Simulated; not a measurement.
**A Fermi-surface study of FeNi in space group P4/mmm**

```
CELL_PARAMETERS angstrom
2.53300 0.00000 0.00000
0.00000 2.53300 0.00000
0.00000 0.00000 3.58200
ATOMIC_POSITIONS crystal
Fe 0.00000 0.00000 0.00000
Ni 0.50000 0.50000 0.50000
```

Level of theory: DFT PBE, scalar-relativistic, plane waves, PAW; levels and slopes on a dense k mesh at the converged density. Collinear spin polarisation. k mesh for the levels: 26×26×18. Unrelaxed database geometry.

Part 1: The sheets

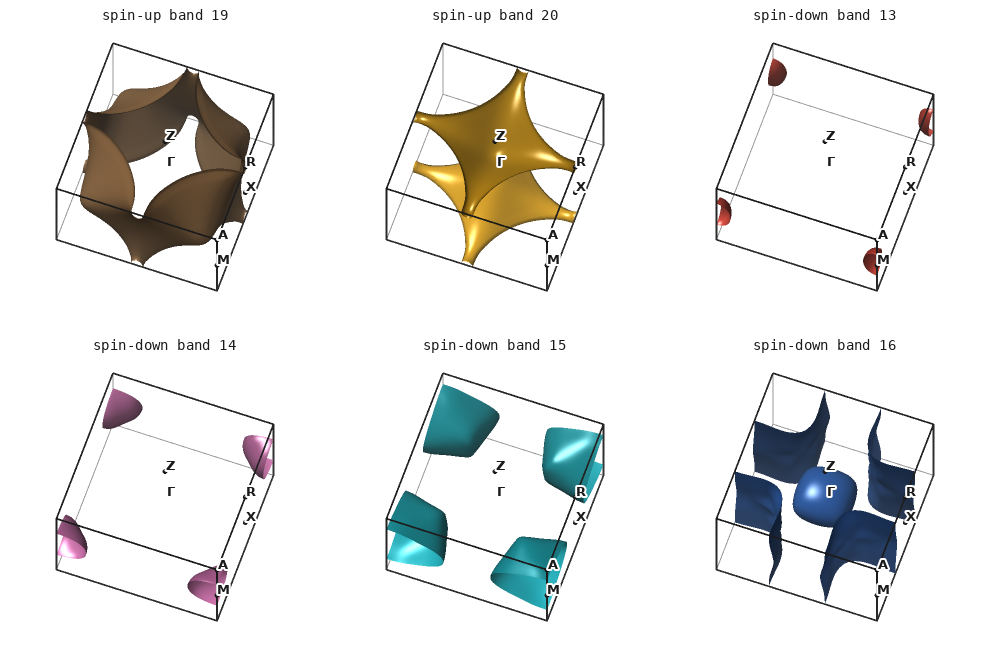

Computed Fermi surface of this crystal. Each panel holds one band. The brighter face of a sheet looks towards empty states.

> What does each sheet look like, and where are the electron and hole pockets?

Six bands cross the Fermi level; this is a three-dimensional metal.

Spin-up band 19: an open network that joins neighbouring zones in all directions (the band is filled at Γ, Z and R and empty at M, A and X).
Spin-up band 20: an open sheet between a empty part that runs through the repeated zones in all directions and a filled one that does so in two.
Spin-down band 13: one hole pocket centred at M (0.71 % of the zone).
Spin-down band 14: one hole pocket centred at M (2.7 % of the zone).
Spin-down band 15: one hole pocket centred at M (16 % of the zone).
Spin-down band 16: one hole pocket centred at Γ (2.8 % of the zone) and one open hole tube parallel to Γ–Z.
A pocket cut by a face of the zone is counted once with the part on the opposite face.

Part 2: The two spins

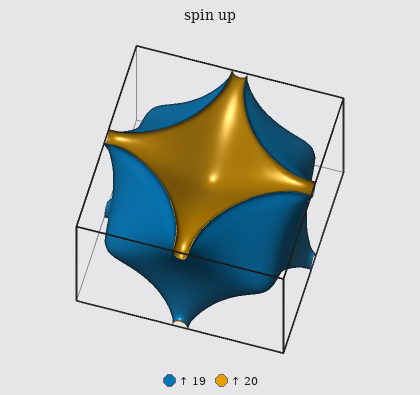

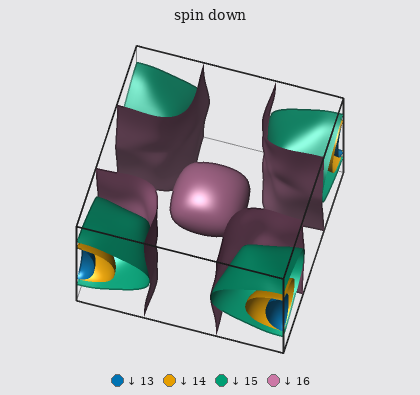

Spin-resolved Fermi surfaces of this crystal; the net moment is 3.3 μB per cell, and spin up is the majority channel.

> What is the spin polarisation of the states at the Fermi level?

Spin up has two and spin down four bands crossing, with 0.33 and 0.93 states/eV per cell, so (N↑ − N↓)/(N↑ + N↓) = −0.48.

Part 3: Cuts and bands

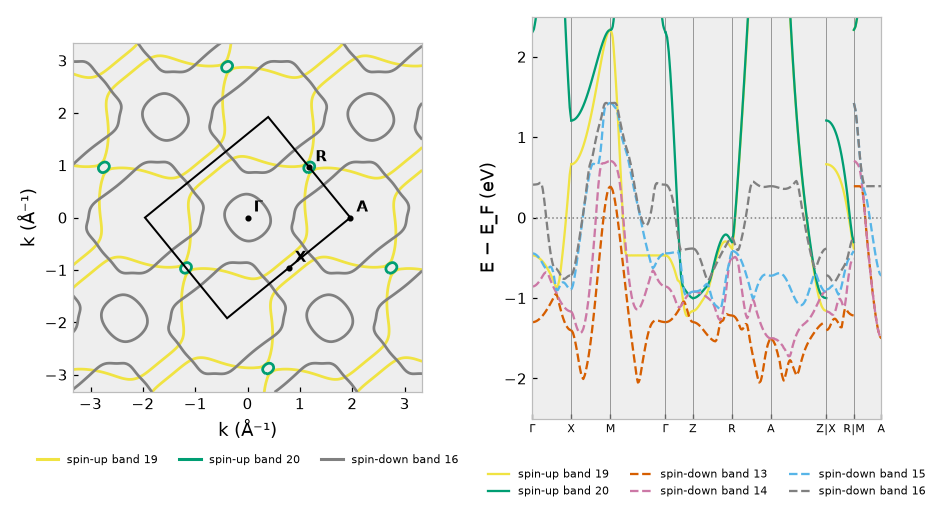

This crystal: cut through the Fermi surface in the plane through Γ, A and R, and the bands that cross the Fermi level.

> For each band, read its level at the labelled points (eV from the Fermi level).

```json
{"band": "spin-up band 19", "Γ": "−0.47", "Z": "−1.16", "M": "+2.33", "A": "above", "R": "−0.38", "X": "+0.66"}
{"band": "spin-up band 20", "Γ": "+2.31", "Z": "−1.00", "M": "+2.33", "A": "above", "R": "−0.30", "X": "+1.21"}
{"band": "spin-down band 13", "Γ": "−1.30", "Z": "−1.30", "M": "+0.39", "A": "−1.50", "R": "−1.22", "X": "−1.40"}
{"band": "spin-down band 14", "Γ": "−0.86", "Z": "−0.92", "M": "+0.70", "A": "−1.50", "R": "−0.51", "X": "−1.17"}
{"band": "spin-down band 15", "Γ": "−0.44", "Z": "−0.92", "M": "+1.43", "A": "−0.72", "R": "−0.42", "X": "−0.89"}
{"band": "spin-down band 16", "Γ": "+0.41", "Z": "−0.38", "M": "+1.43", "A": "+0.39", "R": "−0.25", "X": "−0.72"}
```

Negative values are filled states; "above" and "below" lie outside the plotted window.

Part 4: Speeds

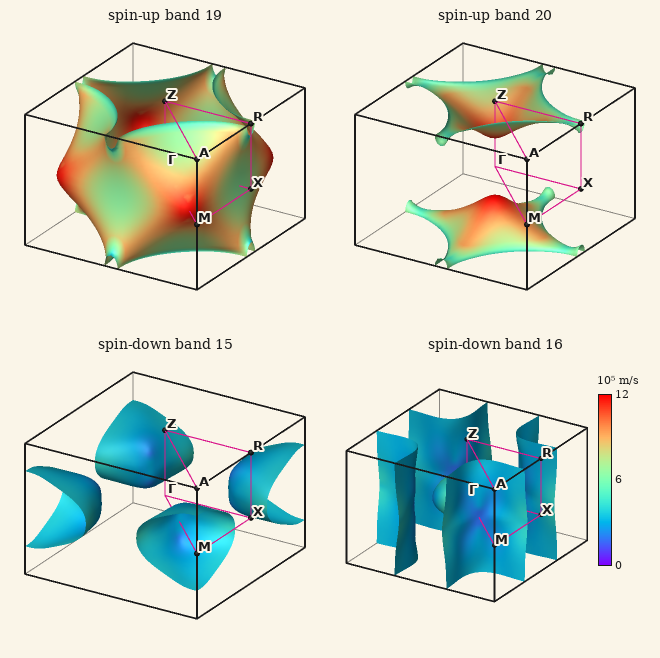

Fermi surface of this crystal (the four sheets of greatest area among six bands), coloured by the Fermi speed.

> Give the range and mean of the Fermi speed for each band.

Spin-up band 19: 5.5 to 11 × 10⁵ m/s over most of the sheet, 8.0 × 10⁵ m/s on average over states. Spin-up band 20: 5.3 to 11 × 10⁵ m/s over most of the sheet, 7.9 × 10⁵ m/s on average over states. Spin-down band 15: 2.6 to 4.1 × 10⁵ m/s over most of the sheet, 3.4 × 10⁵ m/s on average over states. Spin-down band 16: 2.3 to 4.9 × 10⁵ m/s over most of the sheet, 3.2 × 10⁵ m/s on average over states.

> Which of these bands adds most to the density of states at the Fermi level?

Spin-down band 16, with 0.55 of 1.3 states/eV per cell.

The run ends with a net moment of 3.3 μB a cell, the order reached from its starting moments, not necessarily the lowest. Necks and pockets thinner than about two mesh steps aren't resolved, so separate pockets may in truth be joined.

Cost: 74 s on 1 thread of Arm Neoverse V2 (shared host), peak memory 0.7 GiB.
